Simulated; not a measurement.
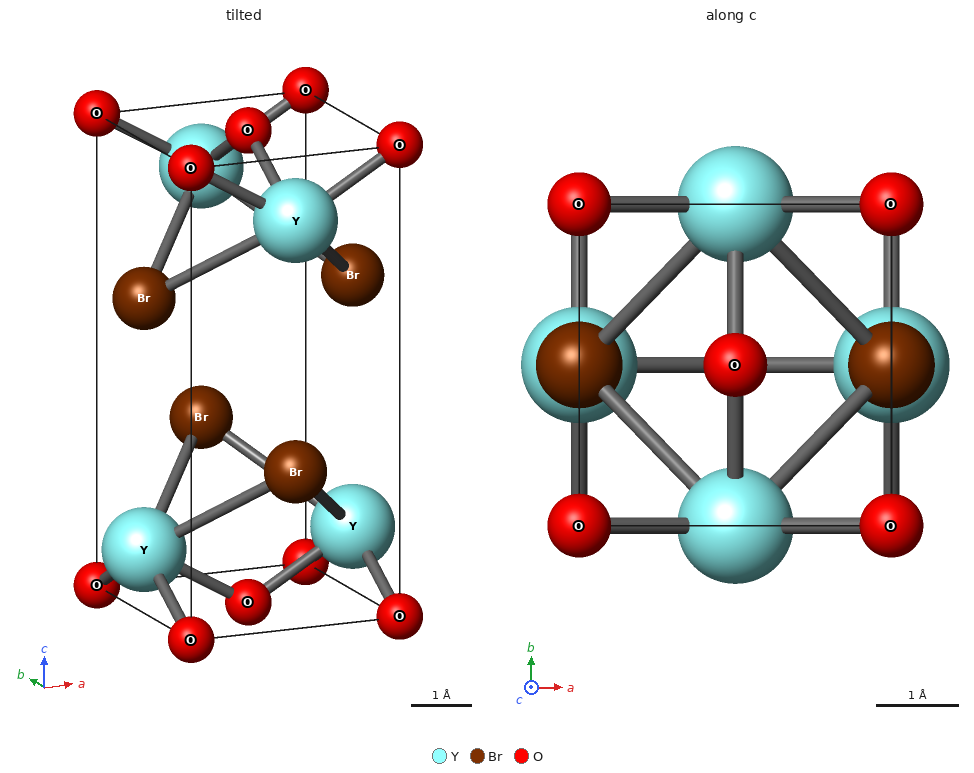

The image is a ball-and-stick drawing of a crystal, viewed slightly off an axis and along the c axis. Thin lines show the conventional unit cell, with boundary atoms drawn in all their periodic places.

YBrO, space group Pmmn (No. 59), a = 3.833 Å, b = 3.945 Å, c = 8.206 Å, α = 90.00°, β = 90.00°, γ = 90.00°. Provenance: a structure listed in the Materials Project. The cell was then strained or its atoms displaced on purpose. It was the input of a calculation with the program.

This one geometry was computed with an electronic-structure code (DFT, plane waves, PAW) at three levels of theory: PBE, HSE06 and r2SCAN.

> Which level gives the highest pressure at this volume, and what does that say about its equilibrium volume?

Highest: PBE (0.5 GPa), which points to the largest equilibrium volume. Lowest, with the smallest volume: HSE06 (-1.3 GPa) and r2SCAN (-0.9 GPa). Levels within 0.5 GPa of each other can't be told apart.

> How does the band gap change with the level of theory?

PBE: a gap of 4.28 eV, direct; r2SCAN: a gap of 4.84 eV, direct; HSE06: a gap of 5.52 eV, direct.

> Collect the results in a table.

| level | cutoff (eV) | k-mesh of the run's cell | gap (eV) | pressure (GPa) |
| --- | --- | --- | --- | --- |
| PBE | 420 | 6×6×4 | 4.28 | 0.5 |
| HSE06 | 420 | 4×4×2 | 5.52 | -1.3 |
| r2SCAN | 500 | 6×6×4 | 4.84 | -0.9 |

Gaps are taken on the k-mesh, the band path or extra points of each run.

Wall time of the runs with 6 atoms in the input: PBE single point, 3.4 s; r2SCAN single point, 8 s; HSE06 single point, 49 s. They ran on 4 threads of Arm Neoverse V1. Launch command: `dft run input.yaml --threads 4 --pin off --max-ram 4608MiB --backend cpu --events-out ev --progress --plain --runs-dir out`. This isn't a like-for-like benchmark. The hosts were shared with other jobs. The program was a development build.
